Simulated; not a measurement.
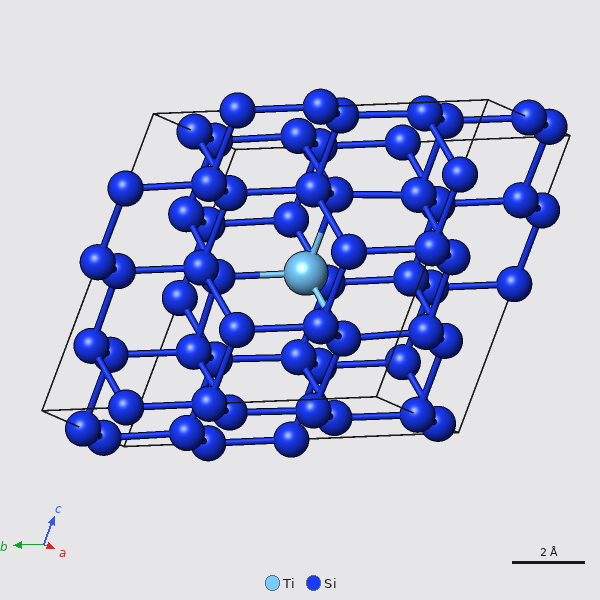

Shown here is a ball-and-stick view of the crystal, taken from a general direction. The frame is the supercell; atoms at its boundary are shown with their periodic copies. The host is Si, in a cell of 32 sites, and the cell is neutral.

Q: Describe the defect.

A: Titanium on a silicon site (a substitutional impurity). It is bonded to four Si in a tetrahedral arrangement at about 2.5 Å.

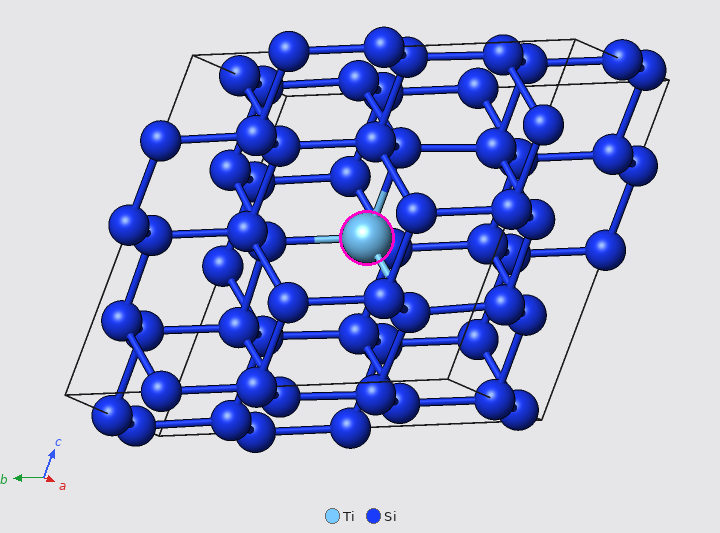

The same cell with a ring at the defect's site.

The atoms were relaxed in the host's cell with the program, DFT PBE, scalar-relativistic, plane waves, PAW.

Cost: the PBE relaxation behind this (32 atoms in its input) took 10 s of wall time on 8 threads of Arm Neoverse V1, with a peak memory of 1 GiB. The machine was shared with other jobs. The program was a development build.
